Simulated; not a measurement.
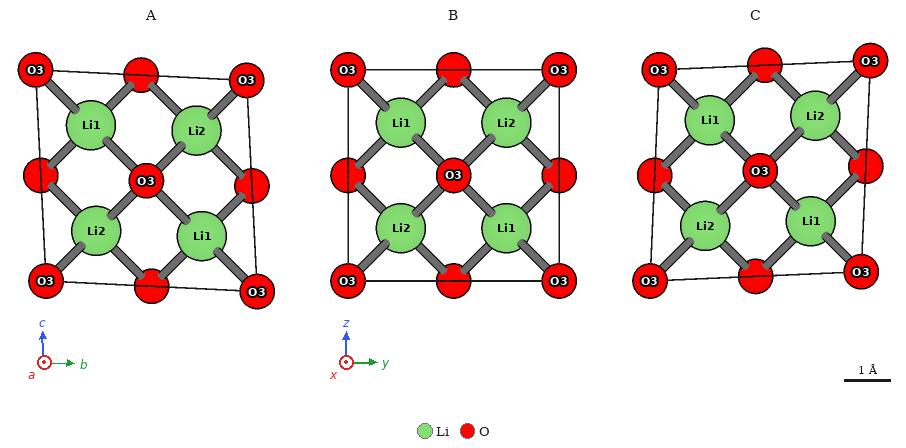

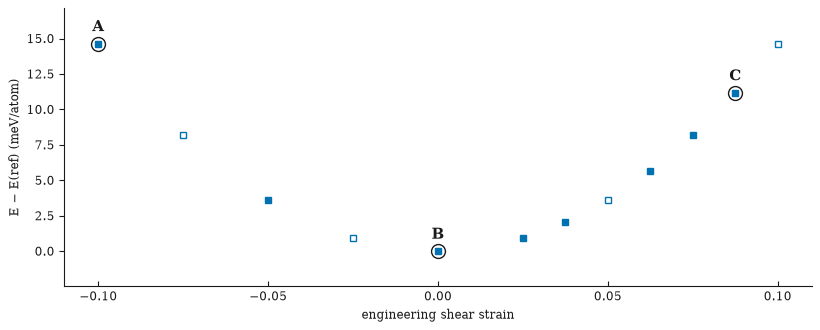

A scan of a crystal of Li₂O (Fm-3m): the cell is strained in shear in the yz plane, with the atoms kept at their fractional coordinates. x, y and z are the Cartesian axes of the input. The lettered frames are marked on the plot. Hollow markers are points alike by symmetry, not computed again. A ball-and-stick model of the conventional cell (4 times the calculation's cell), seen along the a axis. Lengths and directions refer to the drawn axes.

Method: DFT r2SCAN, scalar-relativistic, plane waves, PAW. Settings: plane-wave cutoff 500 eV; k-point mesh 8 × 8 × 8; occupations gaussian; smearing width 0.05 eV; no spin polarisation. Energies (free energies at the smearing named) are counted from the cell as listed in its source, which wasn't relaxed.

**What does the scan show?**

Of the computed points the lowest is at the strain 0.00, 0.0 meV/atom. The end points stand at 14.6 meV/atom (−0.10) and 14.6 meV/atom (0.10). The unrelaxed reference is under a pressure of −2.5 GPa. The distortion takes the space group from Fm-3m to Immm. At the strain −0.10 the cell of the drawing goes b 4.619 → 4.625 Å, c 4.619 → 4.625 Å, α 90.0° → 95.7°.

Time and hardware: 8 of the runs behind this (r2SCAN single point; inputs of 3 atoms) needed 1.5 to 7.5 s of wall time each (median 5.4 s), on one thread of Arm Neoverse V1 (where recorded). Launch command of the longest: `dft run input.yaml --threads 1 --pin off --max-ram 1228MiB --backend cpu --events-out ev --progress --plain --runs-dir out`. Some hosts were shared, so the times are rough. The program was a development build.
